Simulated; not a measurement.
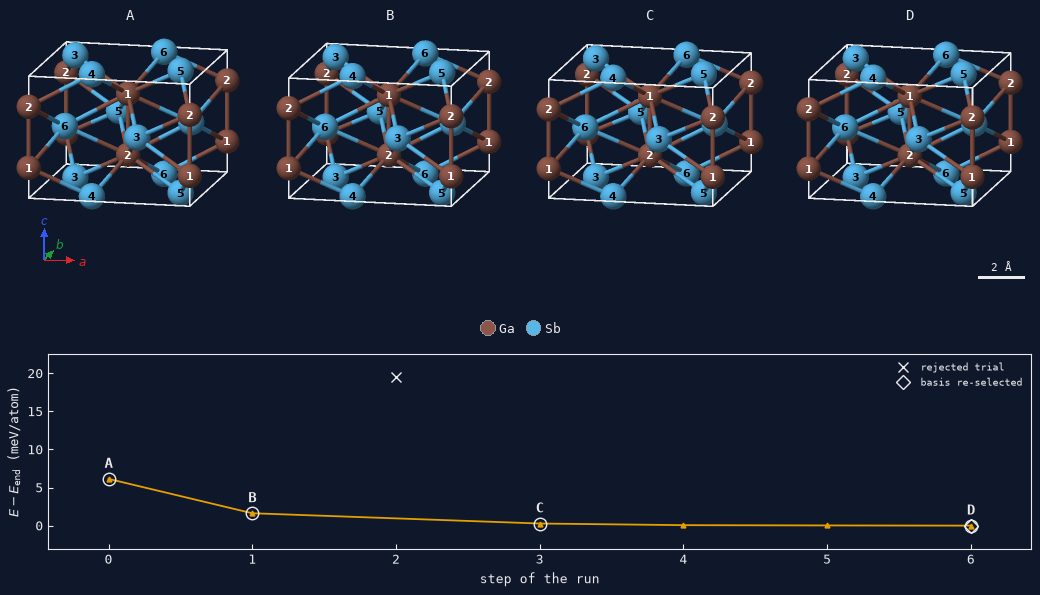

Frames of a relaxation of solid GaSb2 (a generated structure, set up in I4/mcm), marked on the history of the run. Style: ball-and-stick. Shown: the conventional cell (2 times the calculation's cell), slightly off an axis. Lengths and directions refer to the drawn axes.

Case: V → Ga on all its sites, cell and atoms relaxed.

Method: DFT PBEsol, scalar-relativistic, plane waves, PAW.

Input
```yaml
crystal:
  lattice:
    - [-3.6336098933, 3.6336098933, 2.7449337625]
    - [3.6336098933, -3.6336098933, 2.7449337625]
    - [3.6336098933, 3.6336098933, -2.7449337625]
  atoms:
    - { symbol: Ga, position: [0.25, 0.25, 0.0] }
    - { symbol: Ga, position: [0.75, 0.75, 0.0] }
    - { symbol: Sb, position: [0.6404942276, 0.1404942276, 0.7809884553] }
    - { symbol: Sb, position: [0.1404942276, 0.3595057724, 0.5] }
    - { symbol: Sb, position: [0.3595057724, 0.8595057724, 0.2190115447] }
    - { symbol: Sb, position: [0.8595057724, 0.6404942276, 0.5] }
basis:
  ecutwfc: 420
kpoints:
  mp_grid: { grid: [8, 8, 8] }
hamiltonian:
  xc: pbesol
scf:
  occupations: { method: gaussian, width: 0.1 }
output:
  forces: true
  stress: true
  eigenvalues: true
relax:
  adjacent_minimum: "off"
  f_tol: 0.01
  max_steps: 60
  cell: { stress_tol: 0.1 }
```

Launched with:
```bash
dft run input.yaml --threads 1 --pin off --max-ram 2560MiB --backend cpu --events-out ev --progress --plain --runs-dir out
```

What happens along the run?

Answer. The largest moves relative to the cell, 0.020 Å, are those of Sb3, Sb4, Sb5 and Sb6. Sb6 goes along [−1 1 0]. Ga stays in place. The volume changes by +0.5 %, with a = b 7.267 → 7.391 Å (+1.7 %), c 5.490 → 5.334 Å (−2.8 %). Among the contacts that change: Ga1–Ga2 2.745 → 2.667 Å, Ga1–Sb3 3.123 → 3.156 Å, Sb3–Sb5 2.888 → 2.897 Å. The space group stays I4/mcm (No. 140). Over 4 accepted moves (6 points after the start) the energy falls by 6.1 meV per atom. The largest force component goes from 0.02 to 0.0048 eV/Å. The pressure goes from 0.02 to 0.01 GPa. The line search rejected the trial step at point 2 of the run, counted from 0. The SCF was repeated once at an unchanged geometry on a basis and grid sized afresh for the cell, which shifted the energy by less than 0.05 meV per atom at most. Energy changes below include the shifts from bases selected anew. From step 0 to 1: volume +0.2 %, energy −4.5 meV per atom. From step 1 to 3: volume +0.7 %, energy −1.3 meV per atom. From step 3 to 6: volume −0.4 %, energy −0.3 meV per atom.

| step | E − E(0), meV/atom | largest force component, eV/Å | pressure, GPa | volume, Å³/atom | note |
| --- | --- | --- | --- | --- | --- |
| 0 | 0.00 | 0.0199 | 0.02 | 24.161 |  |
| 1 | -4.51 | 0.0305 | -0.03 | 24.221 |  |
| 2 | 13.32 | 0.3989 | 1.87 | 24.158 | rejected |
| 3 | -5.86 | 0.0369 | -0.32 | 24.390 |  |
| 4 | -6.08 | 0.0028 | 0.19 | 24.208 |  |
| 5 | -6.11 | 0.0048 | 0.01 | 24.280 |  |
| 6 | -6.14 | 0.0048 | 0.01 | 24.280 | same geometry, new basis |

Cost: the PBEsol cell relaxation behind this (6 atoms in its input) needed 2.8 min (wall time) on one thread of Arm Neoverse V2, with a peak memory of 0.61 GiB. The host was shared, and the program was a development build.
